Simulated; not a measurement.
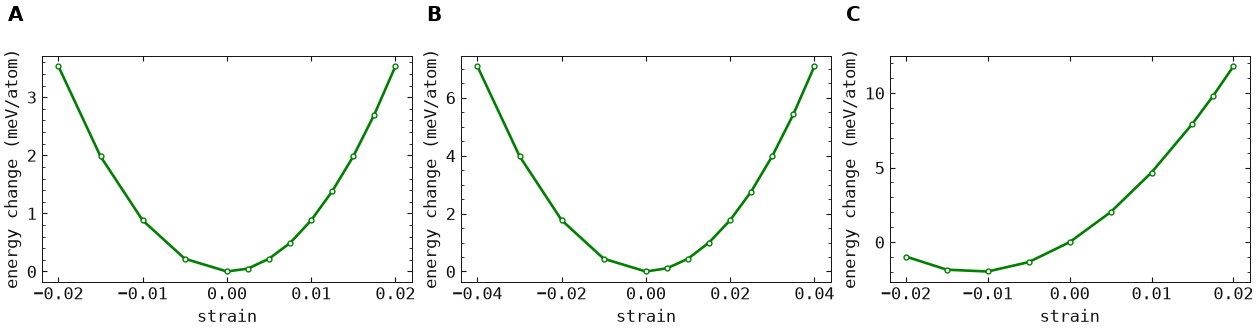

Each panel shows the energy change against strain for one of these solids: GaP, R-3m (No. 166), 21.0 Å³/atom, strain pattern [0, 0, 1, 0, 0, 0]; WN₂, R-3m (No. 166), 13.4 Å³/atom, strain pattern [0, 0, 0, 0, 0, 1]; ZnS, F-43m (No. 216), 19.2 Å³/atom, strain pattern [0, 0, 0, 0, 1, 0].

Computed with an electronic-structure code: homogeneous strain of a crystal along one Voigt pattern with engineering shear, fractional coordinates fixed, by plane-wave density functional theory with PAW datasets, free energies less that of the undisturbed cell, pressure positive in compression; scalar-relativistic. Level: PBEsol, no spin polarisation.

### Which panel belongs to which solid?

A is WN₂ (energy change from 0.00 meV/atom to 3.53 meV/atom); B is ZnS (energy change from 0.00 meV/atom to 7.08 meV/atom); C is GaP (energy change from −1.97 meV/atom to 11.79 meV/atom).

For GaP, limits of the calculation: reference crystal is not relaxed.

Time and hardware: 27 of the runs behind this (PBEsol single point; inputs of 2 to 4 atoms) took 3.3 to 44 s of wall time each (median 30 s), on one thread of various Arm Neoverse processors. The hosts were shared with other jobs. The program was a development build.
